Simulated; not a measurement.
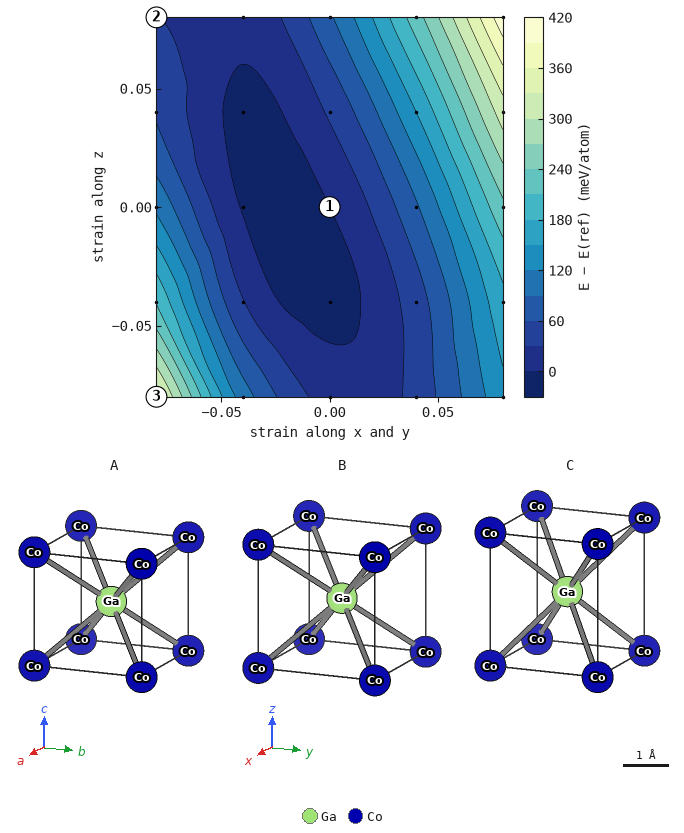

Energy scan for a crystal of GaCo (Pm-3m), in which the cell is strained equally along x and y and separately along z, with the atoms kept at their fractional coordinates. x, y and z are the Cartesian axes of the input. The map is interpolated between the computed points (dots). The frames are shuffled; each belongs to one numbered point. The picture is a ball-and-stick view of the cell of the calculation, seen slightly off an axis.

These are results of DFT PBEsol, scalar-relativistic, plane waves, PAW, not measurements. (plane-wave cutoff 420 eV; k-point mesh 16 × 16 × 16; occupations gaussian; smearing width 0.15 eV; no spin polarisation). Energies (free energies at the smearing named) are counted from the cell as listed in its source, which wasn't relaxed.

Question: Which frame belongs to which numbered point?

Answer: Point 1 is frame B, at (0.000, 0.000) and 0 meV/atom; 2 is frame C, at (−0.080, 0.080) and 31 meV/atom; 3 is frame A, at (−0.080, −0.080) and 348 meV/atom. In pairs of (strain along x and y; strain along z): the lowest computed point lies at (0.000, −0.040) (−10 meV/atom), the highest at (0.080, 0.080) (410 meV/atom). The valley is tilted: raising the in-plane strain is made harder by raising the strain along z. Over the ranges scanned the energy rises more along the first axis, the in-plane strain. The pressure runs from −28.3 GPa at (0.080, 0.080) to 66.2 GPa at (−0.080, −0.080).

Limits of the set-up: an element that often carries a moment was run without spin polarisation.

Cost: 25 of the runs behind this (PBEsol single point; inputs of 2 atoms) took 3.5 to 15 s of wall time each (median 9.3 s), on one thread of Arm Neoverse V1. Launch command: `dft run input.yaml --threads 1 --pin off --max-ram 2560MiB --backend cpu --events-out ev --progress --plain --runs-dir out`. The hosts were shared with other jobs. The program was a development build.
